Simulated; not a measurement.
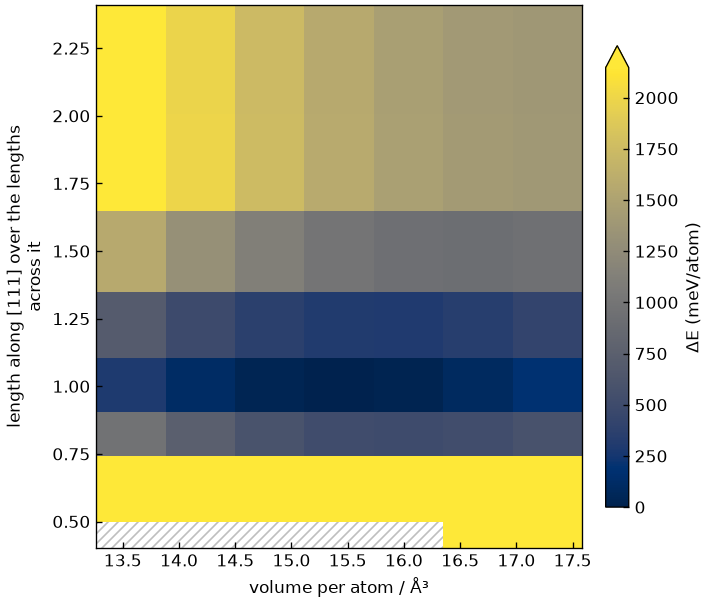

Energy landscape of W (Im-3m, No. 229; 1 atom in the cell). The energy is mapped over volume and the cell's shape. The first coordinate is: volume per atom; the second: length along [111] over the lengths across it, relative to the cubic cell. Nothing is relaxed (symmetry fixes all fractional coordinates). The grid has 7 × 9 points. At 5 points there is no value (left out of the scan, as a rule where atoms come close). Points are written as (first, second). Energies: meV/atom, counted from the lowest grid point. Computed with an electronic-structure code, DFT LDA, scalar-relativistic, plane waves, PAW. Settings: cutoff 420 eV, k-mesh 22×22×22, gaussian smearing 0.15 eV, no spin polarisation.

Drawn: one coloured cell a grid point, one colour for all values above the top of the scale, hatched blanks where no value was computed. 

Q: Where are the wells?

A: The lowest grid point is at (15.42 Å³, 1.000) [bcc]. It is the only kind of minimum in the scanned range. The highest grid point, (16.66 Å³, 0.452), lies 17523 meV/atom above the lowest.

The values on the grid:

```
second ↓, first →  13.57  14.19  14.81  15.42  16.04  16.66  17.27
            2.211   2306   1982   1743   1575   1465   1404   1383
            1.813   2316   1991   1751   1582   1472   1410   1389
            1.487   1572   1302   1116    997    935    919    942
            1.219    692    488    363    305    300    339    413
            1.000    286    117     27      0     25     91    192
            0.820    964    738    595    520    500    524    586
            0.672   3814   3334   2967   2692   2490   2347   2253
            0.551  11079   9943   8977   8170   7496   6933   6460
            0.452      –      –      –      –      –  17523  16202
```

The whole map (58 points run) took 12 min on 1 thread of Arm Neoverse V1, on a shared host.

PAW datasets: the set soft_1.
